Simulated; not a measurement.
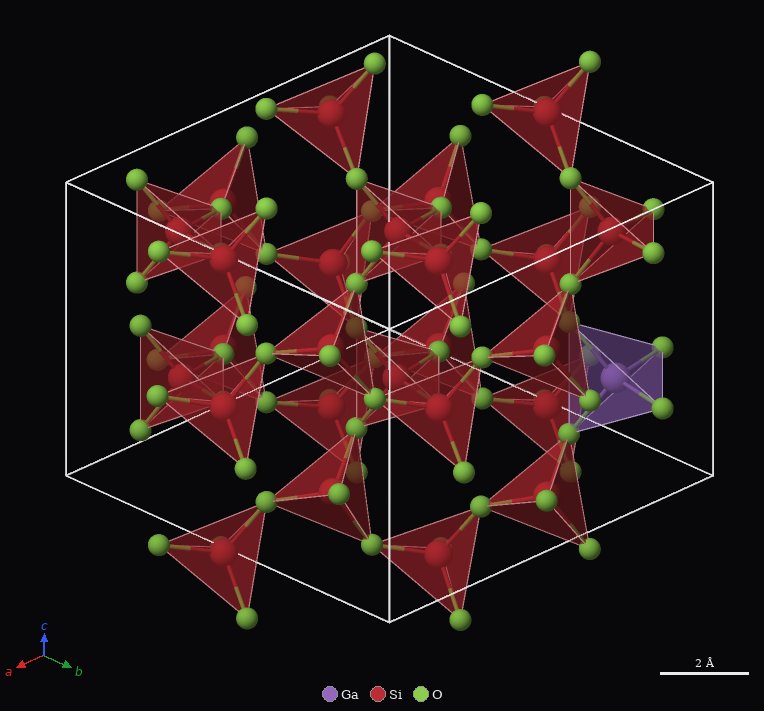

This polyhedral model is shown along [111]. The edges of the simulation cell are marked. Some neighbours outside the box are added.

Cell: a = 8.52 Å, b = 8.52 Å, c = 10.82 Å, α = 90.00°, β = 90.00°, γ = 120.00°.

The composition is GaSi₁₇O₃₆.

Identify the Bravais lattice.

Answer. Base-centred monoclinic.

To which atoms is each Ga bonded?

Answer. Four O in a tetrahedral arrangement at about 1.8 Å.

What kind of network do the bonds form?

Answer. The bonds build a three-dimensional framework.

Origin of the cell: a measured structure from the Crystallography Open Database, repeated into a supercell with a point defect put in. The atoms were relaxed in a fixed cell with the program, DFT, PBE, plane-wave PAW, scalar-relativistic, frozen cores.

Cost: the run behind this (54 atoms in its input) took 1.7 min of wall time on 4 threads of AMD EPYC 9R45 (Zen 5), with a peak memory of 3.4 GiB. The host was shared with other jobs. The program was a development build.
